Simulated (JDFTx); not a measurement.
**Run report: WC, geometry relaxation (part 2 of 2)**

Continued. System: WC (2 atoms in the cell). Method: Kohn-Sham DFT of a periodic cell, PBEsol, PseudoDojo-SR-PBEsol-0.4.1-standard, no spin polarisation (JDFTx 1.7.0 (patched build)); cutoff 1115.67 eV, 10×10×9 k-mesh, fermi-dirac of 0.05 eV. The structure derives from an entry of the Crystallography Open Database.

Geometry of the input (Å; fractional positions):
```
2.9065  0.0000  0.0000
-1.4532  2.5171  0.0000
0.0000  0.0000  2.8366
W  0.0000  0.0000  0.0000
C  0.6667  0.3333  0.5000
```

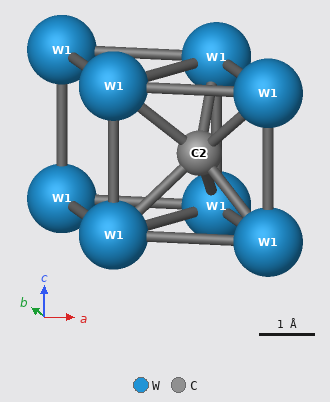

The geometry at step 2 of the log (ball-and-stick view of the cell of the calculation, seen slightly off an axis; atoms are numbered from 1 in the order of the input).

The program's output, continued:
```
# Ionic positions in lattice coordinates:
ion W   0.000000000016667  -0.000000000016667   0.000000000000000 1
ion C   0.666666666683333   0.333333333316667   0.500000000000000 1

# Forces in Cartesian coordinates:
force W   0.000000000000000   0.000000000000000   0.000000000000000 1
force C   0.000000000000000   0.000000000000000   0.000000000000000 1

# Energy components:
   Eewald =      -66.0477629112522351
       EH =        8.7222528904100578
     Eloc =      -42.7322220998756279
      Enl =       12.4395602284389408
      Exc =      -18.6241601665661278
 Exc_core =        7.0287937370647473
       KE =       24.3880762507092541
-------------------------------------
     Etot =      -74.8254620710710014
       TS =        0.0000663623957421
-------------------------------------
        F =      -74.8255284334667436

LatticeMinimize: Iter:   1  F: -74.825528433466744  |grad|_K:  3.991e-03  alpha:  1.000e+00  linmin: -1.000e+00

#--- Lowdin population analysis ---
# oxidation-state W +0.773
# oxidation-state C -0.694

-------- Electronic minimization -----------
Will mix electronic density at each iteration.
	FillingsUpdate:  mu: +0.750732189  nElectrons: 18.000000
	FillingsUpdate:  mu: +0.755793512  nElectrons: 18.000000
SCF: Cycle:  0   F: -74.825554138571562   dF: -2.630e-06   |Residual|: 2.293e-03   |deigs|: 5.931e-06
	FillingsUpdate:  mu: +0.755645373  nElectrons: 18.000000
SCF: Cycle:  1   F: -74.825564405467262   dF: -1.027e-05   |Residual|: 6.063e-04   |deigs|: 3.885e-04
	FillingsUpdate:  mu: +0.755673435  nElectrons: 18.000000
SCF: Cycle:  2   F: -74.825564922526908   dF: -5.171e-07   |Residual|: 1.771e-04   |deigs|: 6.466e-05
	FillingsUpdate:  mu: +0.755678891  nElectrons: 18.000000
SCF: Cycle:  3   F: -74.825564940152901   dF: -1.763e-08   |Residual|: 3.275e-05   |deigs|: 8.018e-06
	FillingsUpdate:  mu: +0.755678106  nElectrons: 18.000000
SCF: Cycle:  4   F: -74.825564944116280   dF: -3.963e-09   |Residual|: 1.016e-05   |deigs|: 3.366e-06
	FillingsUpdate:  mu: +0.755678926  nElectrons: 18.000000
SCF: Cycle:  5   F: -74.825564944797009   dF: -6.807e-10   |Residual|: 2.170e-06   |deigs|: 1.594e-06
	FillingsUpdate:  mu: +0.755679015  nElectrons: 18.000000
SCF: Cycle:  6   F: -74.825564944999783   dF: -2.028e-10   |Residual|: 1.078e-06   |deigs|: 3.641e-07
SCF: Converged (|Delta E|<1.000000e-09 for 2 iters).

Setting wave functions to eigenvectors of Hamiltonian
# Lattice vectors:
R =
[      5.48068     -2.74034            0  ]
[            0       4.7464            0  ]
[            0            0       5.3433  ]
unit cell volume = 138.998

# Strain tensor in Cartesian coordinates:
[  -0.00215083            0            0  ]
[            0  -0.00215083            0  ]
[            0            0  -0.00319006  ]

# Stress tensor in Cartesian coordinates [Eh/a0^3]:
[  1.61236e-06            0            0  ]
[            0  1.61236e-06            0  ]
[            0            0  2.87326e-06  ]

# Ionic positions in lattice coordinates:
ion W   0.000000000016667  -0.000000000016667   0.000000000000000 1
ion C   0.666666666683333   0.333333333316667   0.500000000000000 1

# Forces in Cartesian coordinates:
force W   0.000000000000000  -0.000000000000000   0.000000000000000 1
force C  -0.000000000000000   0.000000000000000   0.000000000000000 1

# Energy components:
   Eewald =      -66.1754620216251368
       EH =        8.6825587979694472
     Eloc =      -42.5814953575822273
      Enl =       12.4406848460519139
      Exc =      -18.6316283981859137
 Exc_core =        7.0287937550633419
       KE =       24.4110498191152701
-------------------------------------
     Etot =      -74.8254985591933064
       TS =        0.0000663858064739
-------------------------------------
        F =      -74.8255649449997833

LatticeMinimize: Iter:   2  F: -74.825564944999783  |grad|_K:  9.818e-05  alpha:  1.000e+00  linmin: -9.959e-01

#--- Lowdin population analysis ---
# oxidation-state W +0.771
# oxidation-state C -0.692

-------- Electronic minimization -----------
Will mix electronic density at each iteration.
	FillingsUpdate:  mu: +0.755679015  nElectrons: 18.000000
	FillingsUpdate:  mu: +0.755794735  nElectrons: 18.000000
SCF: Cycle:  0   F: -74.825564959796495   dF: -4.636e-10   |Residual|: 3.783e-05   |deigs|: 1.279e-07
	FillingsUpdate:  mu: +0.755792398  nElectrons: 18.000000
SCF: Cycle:  1   F: -74.825564966891704   dF: -7.095e-09   |Residual|: 1.199e-05   |deigs|: 6.040e-06
	FillingsUpdate:  mu: +0.755791826  nElectrons: 18.000000
SCF: Cycle:  2   F: -74.825564967025215   dF: -1.335e-10   |Residual|: 5.811e-06   |deigs|: 1.413e-06
	FillingsUpdate:  mu: +0.755792000  nElectrons: 18.000000
SCF: Cycle:  3   F: -74.825564967043093   dF: -1.788e-11   |Residual|: 2.657e-06   |deigs|: 3.596e-07
SCF: Converged (|Delta E|<1.000000e-09 for 2 iters).

Setting wave functions to eigenvectors of Hamiltonian
# Lattice vectors:
R =
[      5.48048     -2.74024            0  ]
[            0      4.74624            0  ]
[            0            0      5.34296  ]
unit cell volume = 138.979

# Strain tensor in Cartesian coordinates:
[  -0.00218589            0            0  ]
[            0  -0.00218589            0  ]
[            0            0  -0.00325335  ]

# Stress tensor in Cartesian coordinates [Eh/a0^3]:
[  1.27505e-08            0            0  ]
[            0  1.27505e-08            0  ]
[            0            0   2.5713e-07  ]

# Ionic positions in lattice coordinates:
ion W   0.000000000016667  -0.000000000016667   0.000000000000000 1
ion C   0.666666666683333   0.333333333316667   0.500000000000000 1

# Forces in Cartesian coordinates:
force W  -0.000000000000000  -0.000000000000000   0.000000000000000 1
force C   0.000000000000000   0.000000000000000   0.000000000000000 1

# Energy components:
   Eewald =      -66.1783818977460356
       EH =        8.6816540262553996
     Eloc =      -42.5780517574237862
      Enl =       12.4407060485770966
      Exc =      -18.6318008968782891
 Exc_core =        7.0287937551766078
       KE =       24.4115821455954141
-------------------------------------
     Etot =      -74.8254985764435929
       TS =        0.0000663905994979
-------------------------------------
        F =      -74.8255649670430927

LatticeMinimize: Iter:   3  F: -74.825564967043093  |grad|_K:  6.898e-06  alpha:  1.000e+00  linmin: -8.287e-01

#--- Lowdin population analysis ---
# oxidation-state W +0.771
# oxidation-state C -0.692

-------- Electronic minimization -----------
Will mix electronic density at each iteration.
	FillingsUpdate:  mu: +0.755792000  nElectrons: 18.000000
	FillingsUpdate:  mu: +0.755796429  nElectrons: 18.000000
SCF: Cycle:  0   F: -74.825564967151138   dF: -8.868e-12   |Residual|: 2.418e-06   |deigs|: 5.860e-08
	FillingsUpdate:  mu: +0.755796580  nElectrons: 18.000000
SCF: Cycle:  1   F: -74.825564967187233   dF: -3.610e-11   |Residual|: 9.954e-07   |deigs|: 4.068e-07
SCF: Converged (|Delta E|<1.000000e-09 for 2 iters).

Setting wave functions to eigenvectors of Hamiltonian
# Lattice vectors:
R =
[      5.48048     -2.74024            0  ]
[            0      4.74624            0  ]
[            0            0      5.34293  ]
unit cell volume = 138.978

# Strain tensor in Cartesian coordinates:
[  -0.00218597            0            0  ]
[            0  -0.00218597            0  ]
[            0            0  -0.00325898  ]

# Stress tensor in Cartesian coordinates [Eh/a0^3]:
[ -7.62097e-09            0            0  ]
[            0 -7.62097e-09            0  ]
[            0            0  8.04504e-08  ]

# Ionic positions in lattice coordinates:
ion W   0.000000000016667  -0.000000000016667   0.000000000000000 1
ion C   0.666666666683333   0.333333333316667   0.500000000000000 1

# Forces in Cartesian coordinates:
force W  -0.000000000000000  -0.000000000000000   0.000000000000000 1
force C   0.000000000000000   0.000000000000000   0.000000000000000 1

# Energy components:
   Eewald =      -66.1785037876634874
       EH =        8.6816253738619338
     Eloc =      -42.5779259339363563
      Enl =       12.4407109778864520
      Exc =      -18.6318097342276268
 Exc_core =        7.0287937551703887
       KE =       24.4116107715535939
-------------------------------------
     Etot =      -74.8254985773551056
       TS =        0.0000663898321338
-------------------------------------
        F =      -74.8255649671872334

LatticeMinimize: Iter:   4  F: -74.825564967187233  |grad|_K:  2.172e-06  alpha:  1.000e+00  linmin: -9.884e-01
LatticeMinimize: Converged (|Delta F|<1.000000e-06 for 2 iters).

#--- Lowdin population analysis ---
# oxidation-state W +0.771
# oxidation-state C -0.692

Dumping 'run.eigStats' ...
	eMin: -1.960989 at state 0 ( [ +0.000000 +0.000000 +0.000000 ] spin 0 )
	HOMO: +0.752148 at state 3 ( [ +0.000000 +0.000000 +0.333333 ] spin 0 )
	mu  : +0.755797
	LUMO: +0.755980 at state 8 ( [ +0.000000 +0.100000 +0.333333 ] spin 0 )
	eMax: +1.346533 at state 2 ( [ +0.000000 +0.000000 +0.222222 ] spin 0 )
	HOMO-LUMO gap: +0.003832
	Optical gap  : +0.023280 at state 8 ( [ +0.000000 +0.100000 +0.333333 ] spin 0 )
Done!
```

Trajectory as extended XYZ (Å, eV, eV/Å), 5 frames, from step=0 to step=4:
```
2
Lattice="2.9065 0.0000 0.0000 -1.4532 2.5171 0.0000 0.0000 0.0000 2.8366" Properties=species:S:1:pos:R:3:forces:R:3 step=0 energy=-2036.10573
W     0.0000    0.0000    0.0000    0.0000   0.0000   0.0000
C     1.4533    0.8390    1.4183    0.0000   0.0000   0.0000
2
Lattice="2.9051 0.0000 0.0000 -1.4526 2.5159 0.0000 0.0000 0.0000 2.8346" Properties=species:S:1:pos:R:3:forces:R:3 step=1 energy=-2036.10636
W     0.0000    0.0000    0.0000    0.0000   0.0000   0.0000
C     1.4526    0.8386    1.4173    0.0000   0.0000   0.0000
2
Lattice="2.9003 0.0000 0.0000 -1.4501 2.5117 0.0000 0.0000 0.0000 2.8276" Properties=species:S:1:pos:R:3:forces:R:3 step=2 energy=-2036.10735
W     0.0000    0.0000    0.0000    0.0000   0.0000   0.0000
C     1.4501    0.8372    1.4138    0.0000   0.0000   0.0000
2
Lattice="2.9001 0.0000 0.0000 -1.4501 2.5116 0.0000 0.0000 0.0000 2.8274" Properties=species:S:1:pos:R:3:forces:R:3 step=3 energy=-2036.10735
W     0.0000    0.0000    0.0000    0.0000   0.0000   0.0000
C     1.4501    0.8372    1.4137    0.0000   0.0000   0.0000
2
Lattice="2.9001 0.0000 0.0000 -1.4501 2.5116 0.0000 0.0000 0.0000 2.8274" Properties=species:S:1:pos:R:3:forces:R:3 step=4 energy=-2036.10735
W     0.0000    0.0000    0.0000    0.0000   0.0000   0.0000
C     1.4501    0.8372    1.4137    0.0000   0.0000   0.0000
```

Key numbers:

| quantity | value |
| --- | --- |
| outcome | converged |
| space group (tolerance 0.01 Å) | P-6m2 (187) |
| electrons treated | 18 |
| free energy | −2036.1073 eV |
| Fermi energy | 20.566 eV |
| gap on the k-point mesh | none (metallic) |
| pressure | 0.00 GPa |
| final volume | 20.59 Å³ |
| largest force (length of the vector) at the end | under 0.001 eV/Å |
| final cell | a = 2.900 Å, b = 2.900 Å, c = 2.827 Å, α = 90.00°, β = 90.00°, γ = 120.00° |
| hardware | 1 thread of Arm Neoverse V2, 24 GiB of memory available, shared host |

Notes:

Spin–orbit coupling is left out, which matters for W.
